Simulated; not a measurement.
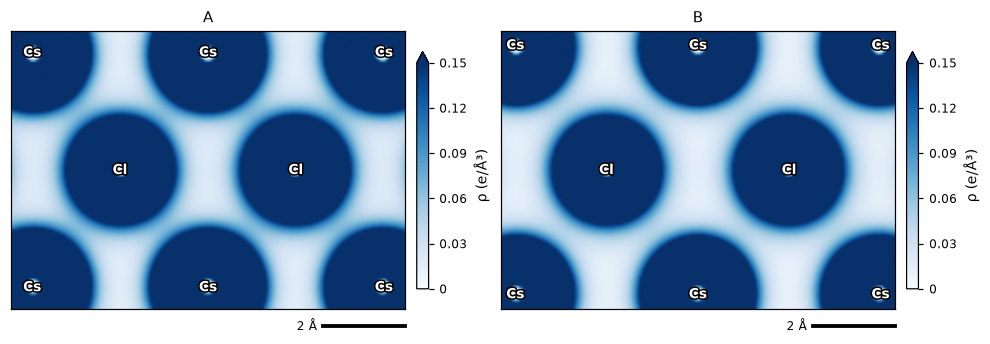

CsCl. The valence charge density (pseudo) of two cells that differ in size and shape, on the (011̄) plane of each (indices in the axes of the calculation cell), at one length scale and on one colour scale: B has 40.9 Å³ an atom and A 34.9.

Space group P4/mmm.

Method: DFT PBE, scalar-relativistic, plane waves, PAW.

The larger cell:

```
Cs Cl
1.0
     4.45284    0.00000    0.00000
     0.00000    4.45284    0.00000
     0.00000    0.00000    4.12300
Cs Cl
1 1
Direct
  0.00000 0.00000 0.00000
  0.50000 0.50000 0.50000
```

The smaller cell: a = 4.288 Å, b = 4.288 Å, c = 3.793 Å, α = 90.00°, β = 90.00°, γ = 90.00°.

> What does the compression do to the bonding and the properties?

From the larger cell to the smaller, the shortest Cs–Cl contact goes from 3.76 to 3.58 Å, and the density at its midpoint from 0.05 to 0.07 e/Å³; the pressure goes from −1.1 to 1.1 GPa; the Kohn–Sham gap goes from 4.4 eV to 4.8 eV.

Timing: of two timed runs behind this (PBE single point; inputs of 2 atoms), the shorter took 2.7 s of wall time and the longer 3 s, on one thread of Arm Neoverse V1. The hosts were shared, so the times are rough. The program was a development build.
